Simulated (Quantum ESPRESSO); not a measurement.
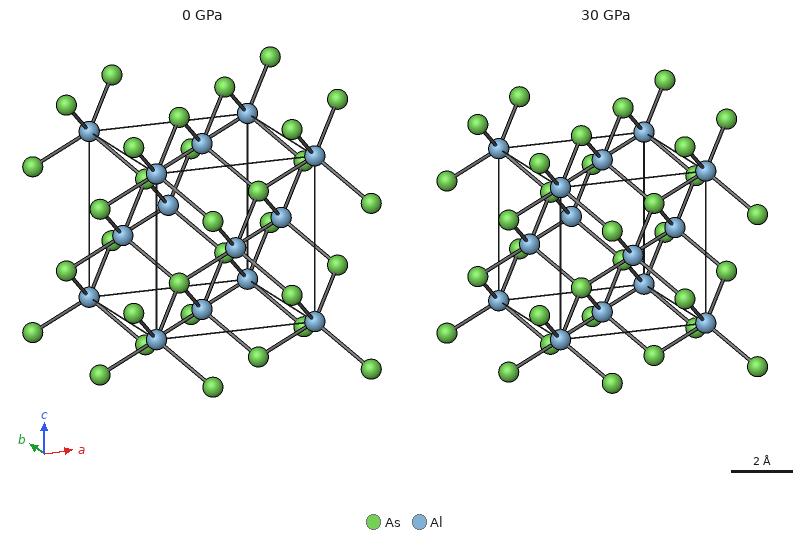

A crystal of AlAs (set up in F-43m), relaxed (cell and atoms) at several target pressures. The picture shows the first and the last member. Style: ball-and-stick. Shown: the conventional cell (4 times the calculation's cell), slightly off an axis. Lengths and directions refer to the drawn axes.

Computed with Quantum ESPRESSO 7.5: PBE, SSSP 1.3 efficiency PBE. (plane-wave cutoff 857.2 eV; k-point mesh 8 × 8 × 8; occupations fermi-dirac; smearing width 0.05 eV; no spin polarisation)

| pressure (GPa) | volume (Å³/atom) | a (Å) |
| --- | --- | --- |
| 0 | 23.542 | 5.732 |
| 2 | 22.894 | 5.679 |
| 5 | 22.072 | 5.610 |
| 10 | ? | ? |
| 20 | 19.358 | 5.370 |
| 30 | 18.186 | 5.259 |

Fill in the missing row.

Answer. Murnaghan's form V = V₀(1 + B′P/B₀)^(−1/B′), with V₀ = 23.542 Å³ from the row at zero pressure, fits the other rows with B₀ = 68.7 GPa and B′ = 3.78 (largest miss 0.013 Å³). At 10 GPa it gives 23.542 × (1 + 3.78 × 10/68.7)^(−1/3.78) = 20.964 Å³ per atom. The calculation gives 20.971 Å³/atom (a = 5.515 Å). The estimate is 0.007 Å³/atom too low. From the first member to the last: Al–As 2.482 → 2.277 Å.

The whole series:

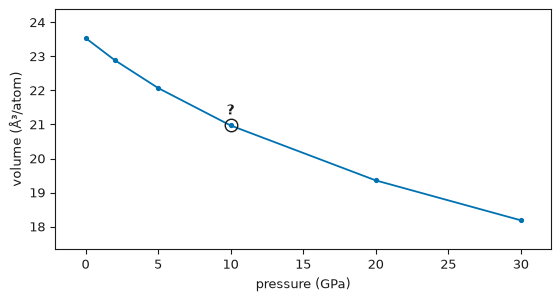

Each member starts from this one structure; whether another phase lies lower wasn't checked.

Time and hardware: 6 timed runs behind this (PBE cell relaxation; inputs of 2 atoms) took 62 to 77 s of wall time each (median 74 s), on one thread of Arm Neoverse V2. Launch command: `OMP_NUM_THREADS=1 pw.x -in pw.in > pw.out`. The hosts were shared with other jobs.
